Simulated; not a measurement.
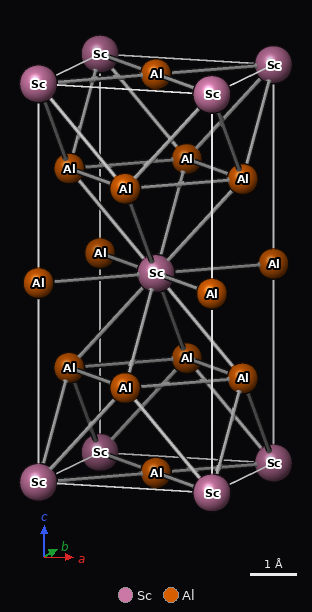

This is a symmetric starting cell of ScAl3. Style: ball-and-stick. Shown: the conventional cell (2 times the calculation's cell), slightly off an axis. Lengths and directions refer to the drawn axes.

All numbers below come from DFT PBE, scalar-relativistic, plane waves, PAW. Set-up: plane-wave cutoff 420 eV; k-point mesh 14 × 14 × 14; occupations gaussian; smearing width 0.1 eV; no spin polarisation.

Change: The cell is strained by +2.7 % along c and −6.3 % across it (volume −9.9 %), the atoms keeping their fractional coordinates. No relaxation follows. The starting cell wasn't computed here and needn't be at equilibrium, so the pressure needn't be due to the change alone.

Input
```yaml
crystal:
  lattice:
    - [-1.8856467399, 1.8856467399, 4.5418703487]
    - [1.8856467399, -1.8856467399, 4.5418703487]
    - [1.8856467399, 1.8856467399, -4.5418703487]
  atoms:
    - { symbol: Sc, position: [0.0, 0.0, 0.0] }
    - { symbol: Al, position: [0.75, 0.25, 0.5] }
    - { symbol: Al, position: [0.25, 0.75, 0.5] }
    - { symbol: Al, position: [0.5, 0.5, 0.0] }
basis:
  ecutwfc: 420
kpoints:
  mp_grid: { grid: [14, 14, 14] }
hamiltonian:
  xc: pbe
scf:
  occupations: { method: gaussian, width: 0.1 }
output:
  forces: true
  stress: true
  eigenvalues: true
  populations: true
```

Launched with:
```bash
dft run input.yaml --threads 1 --pin off --max-ram 1331MiB --backend cpu --events-out ev --progress --plain --runs-dir out
```

### Predict the response.

Some distances before and after: Al–Al 2.847 → 2.667 Å, Al–Sc 2.847 → 2.667 Å, Al–Al 2.990 → 2.952 Å, Al–Sc 2.990 → 2.952 Å. The space group stays I4/mmm (No. 139). The pressure is 11.1 GPa (not all of it need come from the change, since the unchanged cell can be under pressure at this level too). The principal stresses (compression positive) are 0.1 GPa along c and 16.6 GPa across it. All forces vanish by symmetry.

The changed structure in the same view:

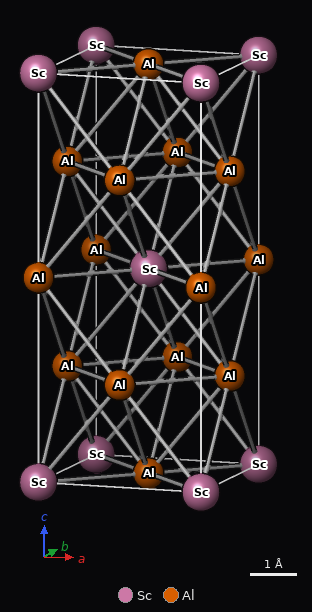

The PBE single point behind this (4 atoms in its input) took 29 s of wall time on one thread (processor not recorded). The program was a development build.
